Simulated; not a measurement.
## CaSnF6: geometry relaxation (part 3 of 3)

CaSnF6 (8 atoms in the cell); DFT PBE, scalar-relativistic, plane waves, PAW, no spin polarisation; cutoff 420 eV, 6×6×6 k-mesh, Gaussian smearing of 0.02 eV. The structure derives from a Materials Project entry.

Geometry of the input (Å; fractional positions):
```
2.8991  1.6738  4.8831
-2.8991  1.6738  4.8831
0.0000  -3.3476  4.8831
Ca 0.0000  0.0000  0.0000
Sn 0.5000  0.5000  0.5000
F  0.1954  0.7323  0.3387
F  0.7323  0.3387  0.1954
F  0.6613  0.8046  0.2677
F  0.2677  0.6613  0.8046
F  0.8046  0.2677  0.6613
F  0.3387  0.1954  0.7323
```

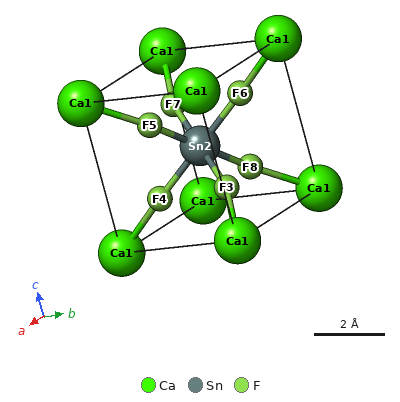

*The geometry at step 9 of the log (ball-and-stick view of the reduced cell, seen slightly off an axis; atoms are numbered from 1 in the order of the input).*

Trajectory as extended XYZ (Å, eV, eV/Å), 16 frames, from step=1 to step=16:
```
8
Lattice="2.8991 1.6738 4.8831 -2.8991 1.6738 4.8831 0.0000 -3.3476 4.8831" Properties=species:S:1:pos:R:3:forces:R:3 step=1 energy=-12699.11504 pressure_GPa=2.62
Ca    0.0000    0.0000    0.0000    0.0000   0.0000   0.0000
Sn    0.0000    0.0000    7.3246    0.0000   0.0000   0.0000
F    -1.5567    0.4190    6.1839   -0.2482   0.0344  -0.1697
F     1.1412    1.1387    6.1839    0.1539   0.1977  -0.1697
F    -0.4155    1.5576    8.4653   -0.0943   0.2322   0.1697
F    -1.1412   -1.1387    8.4653   -0.1539  -0.1977   0.1697
F     1.5567   -0.4190    8.4653    0.2482  -0.0344   0.1697
F     0.4155   -1.5576    6.1839    0.0943  -0.2322  -0.1697
8
Lattice="2.9235 1.6879 4.9236 -2.9235 1.6879 4.9236 0.0000 -3.3757 4.9236" Properties=species:S:1:pos:R:3:forces:R:3 step=2 energy=-12699.13618 pressure_GPa=0.36
Ca    0.0000    0.0000    0.0000    0.0000   0.0000   0.0000
Sn    0.0000    0.0000    7.3854    0.0000   0.0000   0.0000
F    -1.5688    0.4281    6.2344   -0.0283   0.0072  -0.0199
F     1.1552    1.1446    6.2344    0.0204   0.0209  -0.0199
F    -0.4136    1.5727    8.5365   -0.0079   0.0281   0.0199
F    -1.1552   -1.1446    8.5365   -0.0204  -0.0209   0.0199
F     1.5688   -0.4281    8.5365    0.0283  -0.0072   0.0199
F     0.4136   -1.5727    6.2344    0.0079  -0.0281  -0.0199
8
Lattice="2.9287 1.6909 4.9304 -2.9287 1.6909 4.9304 0.0000 -3.3818 4.9304" Properties=species:S:1:pos:R:3:forces:R:3 step=3 energy=-12699.13456 pressure_GPa=0.00
Ca    0.0000    0.0000    0.0000    0.0000   0.0000   0.0000
Sn    0.0000    0.0000    7.3955    0.0000   0.0000   0.0000
F    -1.5699    0.4323    6.2430    0.0016   0.0046  -0.0005
F     1.1594    1.1434    6.2430    0.0032  -0.0037  -0.0005
F    -0.4106    1.5758    8.5480    0.0048   0.0009   0.0005
F    -1.1594   -1.1434    8.5480   -0.0032   0.0037   0.0005
F     1.5699   -0.4323    8.5480   -0.0016  -0.0046   0.0005
F     0.4106   -1.5758    6.2430   -0.0048  -0.0009  -0.0005
8
Lattice="2.9304 1.6918 4.9311 -2.9304 1.6918 4.9311 0.0000 -3.3837 4.9311" Properties=species:S:1:pos:R:3:forces:R:3 step=4 energy=-12699.13405 pressure_GPa=-0.03
Ca    0.0000    0.0000    0.0000    0.0000   0.0000   0.0000
Sn    0.0000    0.0000    7.3966    0.0000   0.0000   0.0000
F    -1.5689    0.4364    6.2440    0.0040   0.0037   0.0013
F     1.1624    1.1405    6.2440    0.0012  -0.0053   0.0013
F    -0.4065    1.5769    8.5492    0.0052  -0.0016  -0.0013
F    -1.1624   -1.1405    8.5492   -0.0012   0.0053  -0.0013
F     1.5689   -0.4364    8.5492   -0.0040  -0.0037  -0.0013
F     0.4065   -1.5769    6.2440   -0.0052   0.0016   0.0013
8
Lattice="2.9348 1.6944 4.9307 -2.9348 1.6944 4.9307 0.0000 -3.3888 4.9307" Properties=species:S:1:pos:R:3:forces:R:3 step=5 energy=-12699.13289 pressure_GPa=0.00
Ca    0.0000    0.0000    0.0000    0.0000   0.0000   0.0000
Sn    0.0000    0.0000    7.3961    0.0000   0.0000   0.0000
F    -1.5641    0.4515    6.2436    0.0010   0.0013   0.0001
F     1.1731    1.1288    6.2436    0.0006  -0.0015   0.0001
F    -0.3910    1.5803    8.5485    0.0016  -0.0002  -0.0001
F    -1.1731   -1.1288    8.5485   -0.0006   0.0015  -0.0001
F     1.5641   -0.4515    8.5485   -0.0010  -0.0013  -0.0001
F     0.3910   -1.5803    6.2436   -0.0016   0.0002   0.0001
8
Lattice="2.9384 1.6965 4.9305 -2.9384 1.6965 4.9305 0.0000 -3.3929 4.9305" Properties=species:S:1:pos:R:3:forces:R:3 step=6 energy=-12699.13179 pressure_GPa=-0.01
Ca    0.0000    0.0000    0.0000    0.0000   0.0000   0.0000
Sn    0.0000    0.0000    7.3958    0.0000   0.0000   0.0000
F    -1.5609    0.4619    6.2433    0.0001   0.0003   0.0002
F     1.1805    1.1208    6.2433    0.0002  -0.0002   0.0002
F    -0.3804    1.5827    8.5483    0.0003   0.0001  -0.0002
F    -1.1805   -1.1208    8.5483   -0.0002   0.0002  -0.0002
F     1.5609   -0.4619    8.5483   -0.0001  -0.0003  -0.0002
F     0.3804   -1.5827    6.2433   -0.0003  -0.0001   0.0002
8
Lattice="2.9384 1.6965 4.9305 -2.9384 1.6965 4.9305 0.0000 -3.3929 4.9305" Properties=species:S:1:pos:R:3:forces:R:3 step=7 energy=-12699.15424 pressure_GPa=0.28
Ca    0.0000    0.0000    0.0000    0.0000   0.0000   0.0000
Sn    0.0000    0.0000    7.3958    0.0000   0.0000   0.0000
F    -1.5609    0.4619    6.2433    0.0001   0.0002   0.0002
F     1.1805    1.1208    6.2433    0.0001  -0.0002   0.0002
F    -0.3804    1.5827    8.5483    0.0002   0.0000  -0.0002
F    -1.1805   -1.1208    8.5483   -0.0001   0.0002  -0.0002
F     1.5609   -0.4619    8.5483   -0.0001  -0.0002  -0.0002
F     0.3804   -1.5827    6.2433   -0.0002   0.0000   0.0002
8
Lattice="2.9621 1.7102 4.9367 -2.9621 1.7102 4.9367 0.0000 -3.4204 4.9367" Properties=species:S:1:pos:R:3:forces:R:3 step=8 energy=-12699.14831 pressure_GPa=0.02
Ca    0.0000    0.0000    0.0000    0.0000   0.0000   0.0000
Sn    0.0000    0.0000    7.4050    0.0000   0.0000   0.0000
F    -1.5433    0.5226    6.2538    0.0021   0.0026  -0.0081
F     1.2242    1.0752    6.2538    0.0012  -0.0031  -0.0081
F    -0.3190    1.5978    8.5563    0.0033  -0.0005   0.0081
F    -1.2242   -1.0752    8.5563   -0.0012   0.0031   0.0081
F     1.5433   -0.5226    8.5563   -0.0021  -0.0026   0.0081
F     0.3190   -1.5978    6.2538   -0.0033   0.0005  -0.0081
8
Lattice="2.9771 1.7189 4.9398 -2.9771 1.7189 4.9398 0.0000 -3.4377 4.9398" Properties=species:S:1:pos:R:3:forces:R:3 step=9 energy=-12699.14132 pressure_GPa=-0.21 accepted=F
Ca    0.0000    0.0000    0.0000    0.0000   0.0000   0.0000
Sn    0.0000    0.0000    7.4097    0.0000   0.0000   0.0000
F    -1.5222    0.5658    6.2475    0.0090  -0.0004   0.0489
F     1.2511    1.0354    6.2475   -0.0049  -0.0076   0.0489
F    -0.2711    1.6012    8.5718    0.0042  -0.0080  -0.0489
F    -1.2511   -1.0354    8.5718    0.0049   0.0076  -0.0489
F     1.5222   -0.5658    8.5718   -0.0090   0.0004  -0.0489
F     0.2711   -1.6012    6.2475   -0.0042   0.0080   0.0489
8
Lattice="2.9667 1.7128 4.9438 -2.9667 1.7128 4.9438 0.0000 -3.4256 4.9438" Properties=species:S:1:pos:R:3:forces:R:3 step=10 energy=-12699.14617 pressure_GPa=-0.02
Ca    0.0000    0.0000    0.0000    0.0000   0.0000   0.0000
Sn    0.0000    0.0000    7.4158    0.0000   0.0000   0.0000
F    -1.5344    0.5437    6.2622    0.0016   0.0013  -0.0001
F     1.2380    1.0570    6.2622    0.0004  -0.0021  -0.0001
F    -0.2964    1.6007    8.5693    0.0020  -0.0007   0.0001
F    -1.2380   -1.0570    8.5693   -0.0004   0.0021   0.0001
F     1.5344   -0.5437    8.5693   -0.0016  -0.0013   0.0001
F     0.2964   -1.6007    6.2622   -0.0020   0.0007  -0.0001
8
Lattice="2.9759 1.7181 4.9361 -2.9759 1.7181 4.9361 0.0000 -3.4363 4.9361" Properties=species:S:1:pos:R:3:forces:R:3 step=11 energy=-12699.14358 pressure_GPa=-0.04
Ca    0.0000    0.0000    0.0000    0.0000   0.0000   0.0000
Sn    0.0000    0.0000    7.4041    0.0000   0.0000   0.0000
F    -1.5257    0.5702    6.2517    0.0069  -0.0022   0.0019
F     1.2566    1.0362    6.2517   -0.0054  -0.0048   0.0019
F    -0.2690    1.6064    8.5565    0.0015  -0.0071  -0.0019
F    -1.2566   -1.0362    8.5565    0.0054   0.0048  -0.0019
F     1.5257   -0.5702    8.5565   -0.0069   0.0022  -0.0019
F     0.2690   -1.6064    6.2517   -0.0015   0.0071   0.0019
8
Lattice="2.9741 1.7171 4.9394 -2.9741 1.7171 4.9394 0.0000 -3.4342 4.9394" Properties=species:S:1:pos:R:3:forces:R:3 step=12 energy=-12699.14392 pressure_GPa=0.03
Ca    0.0000    0.0000    0.0000    0.0000   0.0000   0.0000
Sn    0.0000    0.0000    7.4091    0.0000   0.0000   0.0000
F    -1.5241    0.5694    6.2557   -0.0090   0.0039  -0.0045
F     1.2551    1.0352    6.2557    0.0079   0.0058  -0.0045
F    -0.2690    1.6046    8.5624   -0.0011   0.0097   0.0045
F    -1.2551   -1.0352    8.5624   -0.0079  -0.0058   0.0045
F     1.5241   -0.5694    8.5624    0.0090  -0.0039   0.0045
F     0.2690   -1.6046    6.2557    0.0011  -0.0097  -0.0045
8
Lattice="2.9740 1.7171 4.9403 -2.9740 1.7171 4.9403 0.0000 -3.4341 4.9403" Properties=species:S:1:pos:R:3:forces:R:3 step=13 energy=-12699.14387 pressure_GPa=0.00
Ca    0.0000    0.0000    0.0000    0.0000   0.0000   0.0000
Sn    0.0000    0.0000    7.4104    0.0000   0.0000   0.0000
F    -1.5247    0.5696    6.2572   -0.0001   0.0001   0.0000
F     1.2556    1.0357    6.2572    0.0001   0.0001   0.0000
F    -0.2691    1.6052    8.5636    0.0000   0.0002   0.0000
F    -1.2556   -1.0357    8.5636   -0.0001  -0.0001   0.0000
F     1.5247   -0.5696    8.5636    0.0001  -0.0001   0.0000
F     0.2691   -1.6052    6.2572    0.0000  -0.0002   0.0000
8
Lattice="2.9740 1.7171 4.9403 -2.9740 1.7171 4.9403 0.0000 -3.4341 4.9403" Properties=species:S:1:pos:R:3:forces:R:3 step=14 energy=-12699.15942 pressure_GPa=0.09
Ca    0.0000    0.0000    0.0000    0.0000   0.0000   0.0000
Sn    0.0000    0.0000    7.4104    0.0000   0.0000   0.0000
F    -1.5247    0.5696    6.2572   -0.0001   0.0000  -0.0002
F     1.2556    1.0357    6.2572    0.0000   0.0001  -0.0002
F    -0.2691    1.6052    8.5636   -0.0001   0.0001   0.0002
F    -1.2556   -1.0357    8.5636    0.0000  -0.0001   0.0002
F     1.5247   -0.5696    8.5636    0.0001   0.0000   0.0002
F     0.2691   -1.6052    6.2572    0.0001  -0.0001  -0.0002
8
Lattice="2.9820 1.7216 4.9333 -2.9820 1.7216 4.9333 0.0000 -3.4433 4.9333" Properties=species:S:1:pos:R:3:forces:R:3 step=15 energy=-12699.15788 pressure_GPa=0.01
Ca    0.0000    0.0000    0.0000    0.0000   0.0000   0.0000
Sn    0.0000    0.0000    7.3999    0.0000   0.0000   0.0000
F    -1.5197    0.5852    6.2474    0.0007   0.0013  -0.0003
F     1.2667    1.0235    6.2474    0.0008  -0.0013  -0.0003
F    -0.2530    1.6087    8.5524    0.0015   0.0001   0.0003
F    -1.2667   -1.0235    8.5524   -0.0008   0.0013   0.0003
F     1.5197   -0.5852    8.5524   -0.0007  -0.0013   0.0003
F     0.2530   -1.6087    6.2474   -0.0015  -0.0001  -0.0003
8
Lattice="2.9820 1.7216 4.9333 -2.9820 1.7216 4.9333 0.0000 -3.4433 4.9333" Properties=species:S:1:pos:R:3:forces:R:3 step=16 energy=-12699.15964 pressure_GPa=0.02
Ca    0.0000    0.0000    0.0000    0.0000   0.0000   0.0000
Sn    0.0000    0.0000    7.3999    0.0000   0.0000   0.0000
F    -1.5197    0.5852    6.2474    0.0008   0.0014  -0.0003
F     1.2667    1.0235    6.2474    0.0008  -0.0014  -0.0003
F    -0.2530    1.6087    8.5524    0.0016   0.0000   0.0003
F    -1.2667   -1.0235    8.5524   -0.0008   0.0014   0.0003
F     1.5197   -0.5852    8.5524   -0.0008  -0.0014   0.0003
F     0.2530   -1.6087    6.2474   -0.0016   0.0000  -0.0003
```

Summary:

```tsv
quantity	value
outcome	converged
space group (tolerance 0.01 Å)	R-3 (148)
electrons treated	66
free energy	−12699.1596 eV
Fermi energy	1.604 eV
gap on the k-point mesh	5.46 eV
pressure	0.02 GPa
final volume	151.96 Å³
largest force (length of the vector) at the end	0.002 eV/Å
final cell	a = 6.016 Å, b = 6.016 Å, c = 6.016 Å, α = 59.43°, β = 59.43°, γ = 59.43°
hardware	4 threads of Intel Xeon (Granite Rapids), 64 GiB of memory available, shared host
wall time	30 s (CPU time 1.9 min)
peak memory	0.66 GiB
```

Remarks:

The program warns: the exchange-correlation potential is rough where the density is thin.
